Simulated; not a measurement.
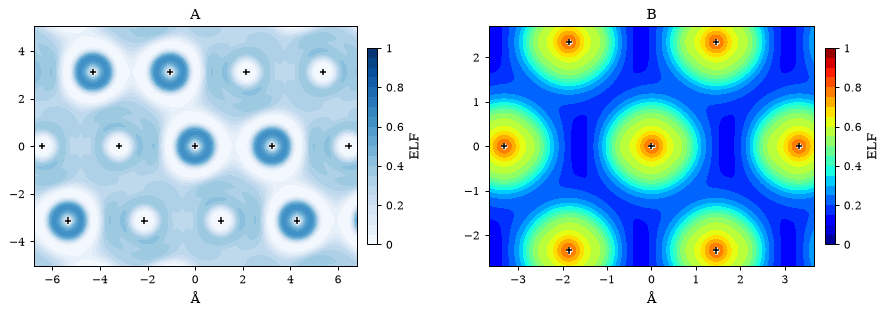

The ELF of 2 systems, each on a plane through atoms (crosses mark nuclei in the plane).

Theory: DFT r2SCAN, scalar-relativistic, plane waves, PAW.

System 1: Au, the (11̄0) plane of the conventional cell. Space group P4/nmm; a cell that goes back to a database of computed crystals (as listed there, or changed since), not necessarily the ambient phase; not relaxed (largest force 0.9 eV/Å); computed pressure about −2 GPa in this cell.

```yaml
crystal:
  lattice:
    - [-3.31454, 0.00000, 0.00000]
    - [0.00000, 0.00000, -3.31454]
    - [0.00000, -3.31454, 0.00000]
  atoms:
    - { symbol: Au, position: [0.00000, 0.50000, 0.28017] }
    - { symbol: Au, position: [0.50000, 0.00000, 0.71983] }
```

System 2: NaTl, the (110) plane of the conventional cell. Space group R-3m; changed on purpose from its base cell (biaxial strain in the a-b plane, c and atoms relaxed: +2.0 %).

```xyz
12
Lattice="3.8210 -3.8210 0.0000 0.0000 3.8210 3.8210 -7.4226 -7.4226 7.4226" Properties=species:S:1:pos:R:3 pbc="T T T"
Na   -2.7801   -2.7801    2.7801
Na    0.9677    0.9677    2.8533
Na   -2.7070   -6.5280    6.5280
Na   -4.6424   -4.6424    4.6424
Na   -0.8946   -0.8945    4.7155
Na   -4.5693   -8.3903    8.3903
Tl    0.9981   -2.8229    2.8229
Tl   -6.4976   -6.4976    6.4976
Tl   -2.7498   -2.7497    6.5707
Tl   -0.9249   -0.9249    0.9249
Tl   -0.8518   -4.6728    4.6728
Tl   -4.5997   -4.5996    8.4207
```

Match each panel to its system.

Answer. Panel A is system 2, NaTl: the plane holds Na and Tl. Tl–Tl (3.20 Å): the ELF is about 0.30 at the midpoint: no shared electron pair shows on this line. Panel B is system 1, Au: the plane holds Au. Au–Au (2.76 Å): the ELF is about 0.25 at the midpoint (no shared electron pair shows on this line).

Wall time of the runs: r2SCAN single point (2 atoms), 22 s on 2 threads; r2SCAN cell relaxation (4 atoms), 4.9 min on one thread. They ran on Arm Neoverse V1. Launch command of the longer: `dft run input.yaml --threads 1 --pin off --max-ram 2560MiB --backend cpu --events-out ev --progress --plain --runs-dir out`. The times give a sense of scale, and aren't a controlled comparison. The hosts were shared with other jobs. The program was a development build.
